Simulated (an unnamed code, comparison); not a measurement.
System: YbMn₂Sb₂ (trigonal CaAl2Si2-type), space group P-3m1 (No. 164).

How it was computed, with the unnamed code: density functional and related methods for the ideal system with static nuclei, beside a published experiment.

The measurement: powder XRD, Rietveld refinement; crushed Sn-flux crystals, about 3% Sn impurity.

Settings: PBE: 420 eV, k mesh 10×10×6, own relaxed cell; PBE+U: 420 eV, k mesh 10×10×6, own relaxed cell; r2SCAN: 500 eV, k mesh 10×10×6, own relaxed cell.

Levels marked +U use U_eff: Yb 6 eV.

Predict the lattice constant c (P-3m1, standard setting, hexagonal axes) by several levels of theory beside the measured value. The cases: PBE; PBE+U; r2SCAN.

The measured value is 7.4481 Å. Nearest: PBE+U. From nearest to farthest: PBE+U 7.416 (−0.4 %); r2SCAN 7.297 (−2.0 %); PBE 7.279 (−2.3 %) (values in Å). All levels lie below the measurement.

```tsv
source	lattice constant (Å)
PBE	7.279
PBE+U	7.416
r2SCAN	7.297
measured	7.448
```

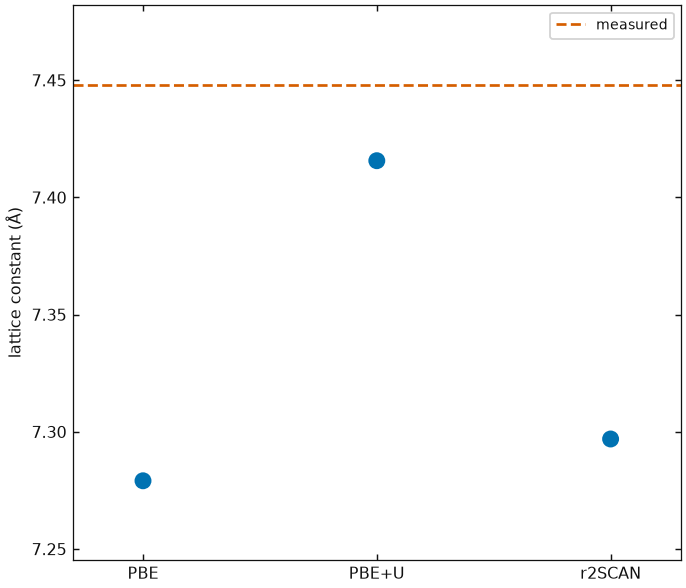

Note: about the measurement: Powdered flux-grown crystals with about 3% Sn impurity; room-temperature value; about the measurement and the calculation: same cell length of the same trigonal phase, 300 K against static zero temperature; runs made as convergence tests (coarser mesh, lower cutoff, thinner slab) are left out here.

Notes kept with the whole set of runs made for this paper; some concern runs or levels that aren't shown here:
- the PBE+U run may lie on a higher electronic state than the lowest, so its differences and fits are less sure
- the PBE run may lie on a higher electronic state than the lowest, so its differences and fits are less sure
- the r2SCAN run may lie on a higher electronic state than the lowest, so its differences and fits are less sure
- the PBE+U (300 eV and coarse mesh) run may lie on a higher electronic state than the lowest, so its differences and fits are less sure
- Formation energies are given only at levels for which runs of the elements are at hand.
- Open f shells are treated as single-determinant, mostly scalar-relativistic states: multiplets, crystal-field levels, Kondo screening and mixed valence are beyond this level.
- Runs in an order other than the parallel one start from the cell relaxed with parallel moments.
- Several PBE runs start on purpose from the saved state of the run before and warn of a different spin seed; their moments stay within 0.005 μB of the ground state's.
- Several PBE+U (300 eV and coarse mesh) runs start on purpose from the saved state of the run before and warn of a different spin seed; their moments stay within 0.005 μB of the ground state's.
- Several PBE+U runs start on purpose from the saved state of the run before and warn of a different spin seed; their moments stay within 0.005 μB of the ground state's.
- Several r2SCAN runs start on purpose from the saved state of the run before and warn of a different spin seed; their moments stay within 0.005 μB of the ground state's.
- The PBE+U (300 eV and coarse mesh) energy-volume fit is poor and is not used.
- Under +U the open shells can settle in a state that is not the lowest; the run searched for lower states on a coarse mesh only.

Cost: 8 of the runs behind this (unnamed code; inputs of 5 to 10 atoms) took 57 s to 17 min of wall time each (median 2.4 min), on 2 to 8 threads of various AMD EPYC, Arm Neoverse and Intel Xeon processors. For example: PBE+U cell relaxation (2 runs), 57 s to 2.5 min each on 8 threads; r2SCAN cell relaxation, 2.2 min on 8 threads; PBE cell relaxation (2 runs), 2.3 to 4.7 min each on 4 to 8 threads; PBE+U single point, 15 min on 8 threads; PBE single point, 17 min on 8 threads. Launch command of the longest: `dft run input.yaml --threads 8 --pin off --max-ram 22528MiB --backend cpu --events-out ev --progress --plain --runs-dir out`. This isn't a like-for-like benchmark. The hosts were shared, and the unnamed code was a development build.
